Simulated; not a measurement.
# Two runs on Hf₃Si₂

System: Hf₃Si₂ (P4/mbm, 10 atoms in the cell).
Method of run 1: DFT PBEsol, scalar-relativistic, plane waves, PAW, no spin polarisation.

The structure derives from a Materials Project entry. Text and figures count atoms from 1; the logs count them from 0 in places.

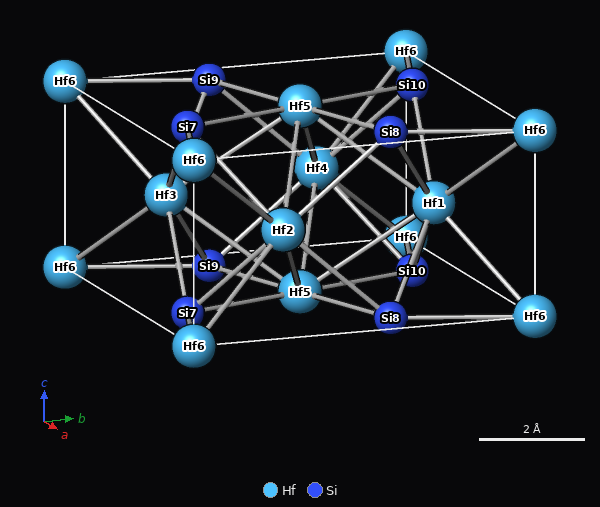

The structure (ball-and-stick view of the cell of the calculation, seen slightly off an axis; atoms are numbered from 1 in the order of the input). An atom can appear more than once, as a periodic image.

Input file, run 1:
```yaml
crystal:
  lattice:
    - [6.98985191, 0.0, 0.0]
    - [0.0, 6.98985191, 0.0]
    - [0.0, 0.0, 3.66328402]
  atoms:
    - { symbol: Hf, position: [0.67322933, 0.82677067, 0.5] }
    - { symbol: Hf, position: [0.82677067, 0.32677067, 0.5] }
    - { symbol: Hf, position: [0.32677067, 0.17322933, 0.5] }
    - { symbol: Hf, position: [0.17322933, 0.67322933, 0.5] }
    - { symbol: Hf, position: [0.5, 0.5, 0.0] }
    - { symbol: Hf, position: [0.0, 0.0, 0.0] }
    - { symbol: Si, position: [0.62360275, 0.12360275, 0.0] }
    - { symbol: Si, position: [0.87639725, 0.62360275, 0.0] }
    - { symbol: Si, position: [0.12360275, 0.37639725, 0.0] }
    - { symbol: Si, position: [0.37639725, 0.87639725, 0.0] }
basis:
  ecutwfc: 420
kpoints:
  mp_grid: { grid: [4, 4, 6] }
hamiltonian:
  xc: pbesol
scf:
  occupations: { method: gaussian, width: 0.1 }
output:
  forces: true
  stress: true
  eigenvalues: true
```

Launched with:
```bash
dft run input.yaml --threads 2 --pin off --max-ram 5120MiB --backend cpu --events-out ev --progress --plain --runs-dir out
```

Hardware: 2 threads of Intel Xeon (Granite Rapids), 32 GiB of memory available, shared host.

Output, shortened to warnings, some set-up lines, iterations and results (run 1):
```
Basis set: ecut = 420 eV, 3489 PW (Γ), exchange–correlation on 96×96×50 points (8 copies of the dense FFT grid, shifted against one another)
Symmetry: 16 space group operations
k-points: 24 of 96
Initial density: superposition of atomic densities (neutral atoms: chi_scale 0, normalization atom), corrected by the library's trained network
[...]
SCF iter   1: F=—  HF=-96082.740665 eV  |F-HF|=—  |Δ(HF+E_count)|=         —  Δρ=4.29e-3  dr2=7.28e-2  ethr=1.77e-3  ⟨swp⟩=5.3  Hψ=8251  notcnv=0  defer=18
SCF iter   2: F=—  HF=-96082.732484 eV  |F-HF|=—  |Δ(HF+E_count)|=   8.18e-3  Δρ=2.51e-3  dr2=2.23e-2  ethr=4.23e-5  ⟨swp⟩=1.9  Hψ=3028  notcnv=0  defer=36
SCF iter   3: F=—  HF=-96082.729426 eV  |F-HF|=—  |Δ(HF+E_count)|=   3.06e-3  Δρ=7.35e-4  dr2=1.38e-3  ethr=1.30e-5  ⟨swp⟩=2.0  Hψ=3047  notcnv=0  defer=36
SCF iter   4: F=—  HF=-96082.727929 eV  |F-HF|=—  |Δ(HF+E_count)|=   1.50e-3  Δρ=3.80e-4  dr2=3.83e-4  ethr=8.00e-7  ⟨swp⟩=2.5  Hψ=4221  notcnv=0  defer=36
SCF iter   5: F=—  HF=-96082.727830 eV  |F-HF|=—  |Δ(HF+E_count)|=   9.83e-5  Δρ=9.42e-5  dr2=4.39e-5  ethr=2.23e-7  ⟨swp⟩=2.0  Hψ=2679  notcnv=0  defer=36
SCF iter   6: F=—  HF=-96082.727894 eV  |F-HF|=—  |Δ(HF+E_count)|=   6.37e-5  Δρ=3.05e-5  dr2=2.19e-6  ethr=2.55e-8  ⟨swp⟩=2.0  Hψ=4199  notcnv=0  defer=36
SCF iter   7: F=—  HF=-96082.727895 eV  |F-HF|=—  |Δ(HF+E_count)|=   8.35e-7  Δρ=2.55e-5  dr2=9.18e-7  ethr=1.27e-9  ⟨swp⟩=2.0  Hψ=4302  notcnv=0  defer=36
SCF iter   8: F=-96082.727893 eV  HF=-96082.727893 eV  |F-HF|=4.56e-8  |Δ(HF+E_count)|=   1.51e-6  Δρ=6.14e-6  dr2=6.39e-8  ethr=5.81e-11  ⟨swp⟩=8.6  Hψ=13160  notcnv=0
SCF 1 converged in 8 iterations: F = -96082.727893 eV  dr2 = 6.39e-8
SCF converged after 8 iterations
Free energy (F): -96082.727893 eV
Harris-Foulkes:  -96082.727893 eV  (|F-HF|=4.56e-8)
Internal energy: -96082.671810 eV  (E = F + TS)
E sigma→0 (E₀):  -96082.699852 eV
Entropy (-TS):   -0.056084 eV (-5.608 meV/atom)
Fermi energy:    17.826471 eV
--- Per-component energies (eV) ---
  E_band       = 154.114479
  E_kinetic    = 2715.441306
  E_local      = -33721.201805  (includes V_loc(G=0)·N_el)
  E_nonlocal   = -7329.702449
  E_hartree    = 15883.804798
  E_xc         = -2011.629218
  E_vxc        = -1792.341008  (∫ρ·V_xc dr)
  E_paw        = -42836.466531  (= ΣΔE_a)
  E_vpaw       = 8514.309806  (= ΣTr[D̂ρ^β])
  E_aug_tail   = 0.000016  (compensation charges beyond the density's cutoff)
  E_ewald      = -28790.550719
  E_core_change = 7.632792  (= ΣΔE_core)
  E_smearing   = -0.056084  (= −TS)
  E_closure    = -0.000000  (closes the sum)
  Σ components = -96082.727893   (vs F -96082.727893, Δ=0.00e0)
--- Forces (eV/Å), atoms counted from 1 ---
  atom   1  Hf     0.03504580    -0.03504580    -0.00000000
  atom   2  Hf    -0.03504580    -0.03504580     0.00000000
  atom   3  Hf    -0.03504580     0.03504580     0.00000000
  atom   4  Hf     0.03504580     0.03504580    -0.00000000
  atom   5  Hf     0.00000000    -0.00000000    -0.00000000
  atom   6  Hf     0.00000000    -0.00000000     0.00000000
  atom   7  Si     0.05416932     0.05416932     0.00000000
  atom   8  Si    -0.05416932     0.05416932    -0.00000000
  atom   9  Si     0.05416932    -0.05416932     0.00000000
  atom  10  Si    -0.05416932    -0.05416932    -0.00000000
  max |Σ_I F_I| component: 2.78e-17 eV/Å
--- Stress (GPa, compression-positive) ---
       -2.325500       0.000000       0.000000
        0.000000      -2.325500       0.000000
        0.000000       0.000000      -3.059935
  P = ⅓ Tr σ = -2.5703 GPa (-25.703 kbar)
```

For run 2 the input was changed thus:
```diff
-    - [6.98985191, 0.0, 0.0]
-    - [0.0, 6.98985191, 0.0]
-    - [0.0, 0.0, 3.66328402]
+    - [6.9764609882, 0.0, 0.0]
+    - [0.0, 6.9764609882, 0.0]
+    - [0.0, 0.0, 3.6070281195]
-    - { symbol: Hf, position: [0.67322933, 0.82677067, 0.5] }
-    - { symbol: Hf, position: [0.82677067, 0.32677067, 0.5] }
-    - { symbol: Hf, position: [0.32677067, 0.17322933, 0.5] }
-    - { symbol: Hf, position: [0.17322933, 0.67322933, 0.5] }
+    - { symbol: Hf, position: [0.6738642686, 0.8261357314, 0.5] }
+    - { symbol: Hf, position: [0.8261357314, 0.3261357314, 0.5] }
+    - { symbol: Hf, position: [0.3261357314, 0.1738642686, 0.5] }
+    - { symbol: Hf, position: [0.1738642686, 0.6738642686, 0.5] }
-    - { symbol: Si, position: [0.62360275, 0.12360275, 0.0] }
-    - { symbol: Si, position: [0.87639725, 0.62360275, 0.0] }
-    - { symbol: Si, position: [0.12360275, 0.37639725, 0.0] }
-    - { symbol: Si, position: [0.37639725, 0.87639725, 0.0] }
+    - { symbol: Si, position: [0.6238117758, 0.1238117758, 0.0] }
+    - { symbol: Si, position: [0.8761882242, 0.6238117758, 0.0] }
+    - { symbol: Si, position: [0.1238117758, 0.3761882242, 0.0] }
+    - { symbol: Si, position: [0.3761882242, 0.8761882242, 0.0] }
-  mp_grid: { grid: [4, 4, 6] }
+  mp_grid: { grid: [6, 6, 10] }
```

Predict how the results change.

With the same functional and potentials, run 2 lies 7.7 meV per atom lower (other lines of the input change too). The pressure goes from −2.57 to 0.01 GPa. The largest force goes from 0.077 to 0.007 eV/Å. The volume per atom goes from 17.90 to 17.56 Å³. The number of SCF iterations is the same. The irreducible k-points go from 24 to 60. The plane waves at Γ go from 3489 to 3425. On the same kind of shared host run 2 took about 2.3 times as long.

Output, shortened to warnings, some set-up lines, iterations and results (run 2):
```
Basis set: ecut = 420 eV, 3425 PW (Γ), exchange–correlation on 96×96×50 points (8 copies of the dense FFT grid, shifted against one another)
Symmetry: 16 space group operations
k-points: 60 of 360
Initial density: superposition of atomic densities (neutral atoms: chi_scale 0, normalization atom), corrected by the library's trained network
[...]
SCF iter   1: F=—  HF=-96082.817829 eV  |F-HF|=—  |Δ(HF+E_count)|=         —  Δρ=4.39e-3  dr2=7.12e-2  ethr=1.77e-3  ⟨swp⟩=5.2  Hψ=20614  notcnv=0  defer=51
SCF iter   2: F=—  HF=-96082.809471 eV  |F-HF|=—  |Δ(HF+E_count)|=   8.36e-3  Δρ=2.60e-3  dr2=2.31e-2  ethr=4.14e-5  ⟨swp⟩=1.9  Hψ=7543  notcnv=0  defer=113
SCF iter   3: F=—  HF=-96082.806297 eV  |F-HF|=—  |Δ(HF+E_count)|=   3.17e-3  Δρ=7.74e-4  dr2=1.48e-3  ethr=1.34e-5  ⟨swp⟩=2.0  Hψ=7608  notcnv=0  defer=113
SCF iter   4: F=—  HF=-96082.804665 eV  |F-HF|=—  |Δ(HF+E_count)|=   1.63e-3  Δρ=3.92e-4  dr2=3.94e-4  ethr=8.63e-7  ⟨swp⟩=2.0  Hψ=10508  notcnv=0  defer=113
SCF iter   5: F=—  HF=-96082.804558 eV  |F-HF|=—  |Δ(HF+E_count)|=   1.07e-4  Δρ=9.52e-5  dr2=4.63e-5  ethr=2.29e-7  ⟨swp⟩=2.0  Hψ=6645  notcnv=0  defer=113
SCF iter   6: F=—  HF=-96082.804575 eV  |F-HF|=—  |Δ(HF+E_count)|=   1.74e-5  Δρ=3.06e-5  dr2=2.46e-6  ethr=2.69e-8  ⟨swp⟩=2.0  Hψ=10505  notcnv=0  defer=114
SCF iter   7: F=—  HF=-96082.804576 eV  |F-HF|=—  |Δ(HF+E_count)|=   1.01e-6  Δρ=2.82e-5  dr2=1.12e-6  ethr=1.43e-9  ⟨swp⟩=2.1  Hψ=10770  notcnv=0  defer=114
SCF iter   8: F=-96082.804574 eV  HF=-96082.804574 eV  |F-HF|=3.73e-8  |Δ(HF+E_count)|=   1.80e-6  Δρ=6.06e-6  dr2=5.95e-8  ethr=5.81e-11  ⟨swp⟩=8.8  Hψ=33643  notcnv=0
SCF 1 converged in 8 iterations: F = -96082.804574 eV  dr2 = 5.95e-8
SCF converged after 8 iterations
Free energy (F): -96082.804574 eV
Harris-Foulkes:  -96082.804574 eV  (|F-HF|=3.73e-8)
Internal energy: -96082.772044 eV  (E = F + TS)
E sigma→0 (E₀):  -96082.788309 eV
Entropy (-TS):   -0.032530 eV (-3.253 meV/atom)
Fermi energy:    18.207378 eV
--- Per-component energies (eV) ---
  E_band       = 227.901968
  E_kinetic    = 2721.911750
  E_local      = -33445.692202  (includes V_loc(G=0)·N_el)
  E_nonlocal   = -7328.518698
  E_hartree    = 15782.443007
  E_xc         = -2014.259607
  E_vxc        = -1795.758732  (∫ρ·V_xc dr)
  E_paw        = -42837.968705  (= ΣΔE_a)
  E_vpaw       = 8511.070789  (= ΣTr[D̂ρ^β])
  E_aug_tail   = 0.000016  (compensation charges beyond the density's cutoff)
  E_ewald      = -28968.320398
  E_core_change = 7.632792  (= ΣΔE_core)
  E_smearing   = -0.032530  (= −TS)
  E_closure    = 0.000000  (closes the sum)
  Σ components = -96082.804574   (vs F -96082.804574, Δ=0.00e0)
--- Forces (eV/Å), atoms counted from 1 ---
  atom   1  Hf     0.00061779    -0.00061779     0.00000000
  atom   2  Hf    -0.00061779    -0.00061779     0.00000000
  atom   3  Hf    -0.00061779     0.00061779     0.00000000
  atom   4  Hf     0.00061779     0.00061779     0.00000000
  atom   5  Hf    -0.00000000    -0.00000000     0.00000000
  atom   6  Hf    -0.00000000     0.00000000     0.00000000
  atom   7  Si     0.00471437     0.00471437     0.00000000
  atom   8  Si    -0.00471437     0.00471437     0.00000000
  atom   9  Si     0.00471437    -0.00471437     0.00000000
  atom  10  Si    -0.00471437    -0.00471437     0.00000000
  max |Σ_I F_I| component: 1.04e-17 eV/Å
--- Stress (GPa, compression-positive) ---
        0.014433       0.000000       0.000000
        0.000000       0.014433       0.000000
        0.000000       0.000000      -0.004152
  P = ⅓ Tr σ = 0.0082 GPa (0.082 kbar)
```

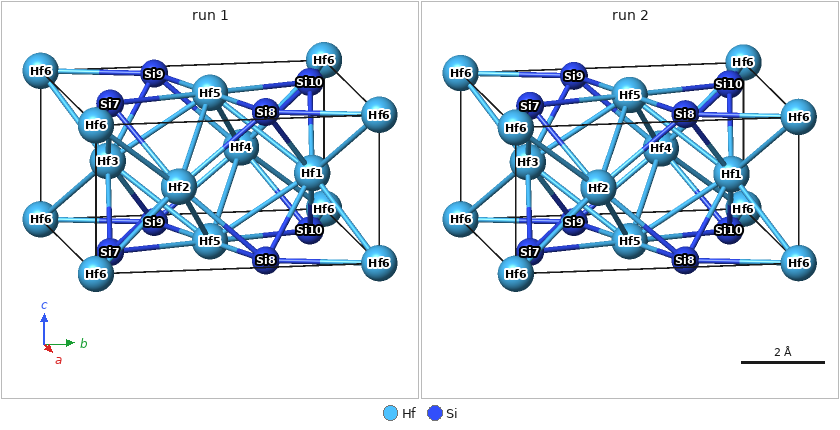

The two input geometries at one scale (ball-and-stick view of the cell of the calculation, seen slightly off an axis). The largest moves relative to the cell, 0.006 Å, are those of Hf1, Hf2, Hf3 and Hf4. Largest moves by element: Hf 0.006 Å, Si 0.002 Å. Cell: a = b 6.990 → 6.976 Å (−0.2 %), c 3.663 → 3.607 Å (−1.5 %). Volume −1.9 %. Among the contacts that change: Hf1–Si8 2.718 → 2.690 Å, Hf1–Hf5 3.168 → 3.147 Å, Hf1–Si10 2.789 → 2.773 Å, Hf5–Si10 2.769 → 2.763 Å.

The two runs side by side:

| quantity | run 1 | run 2 |
| --- | --- | --- |
| outcome | converged | converged |
| free energy per atom (eV) | −9608.2728 | −9608.2805 |
| energy per atom, smearing taken to zero (eV) | −9608.2700 | −9608.2788 |
| gap on the mesh (eV) | 0.00 | 0.00 |
| pressure (GPa) | −2.57 | 0.01 |
| volume per atom (Å³) | 17.90 | 17.56 |
| largest force (eV/Å) | 0.077 | 0.007 |
| SCF iterations | 8 | 8 |
| irreducible k-points | 24 | 60 |
| plane waves at Γ | 3489 | 3425 |
| wall time (shared host) | 7.1 s | 17 s |

For both runs: Spin–orbit coupling is left out, which matters for Hf.
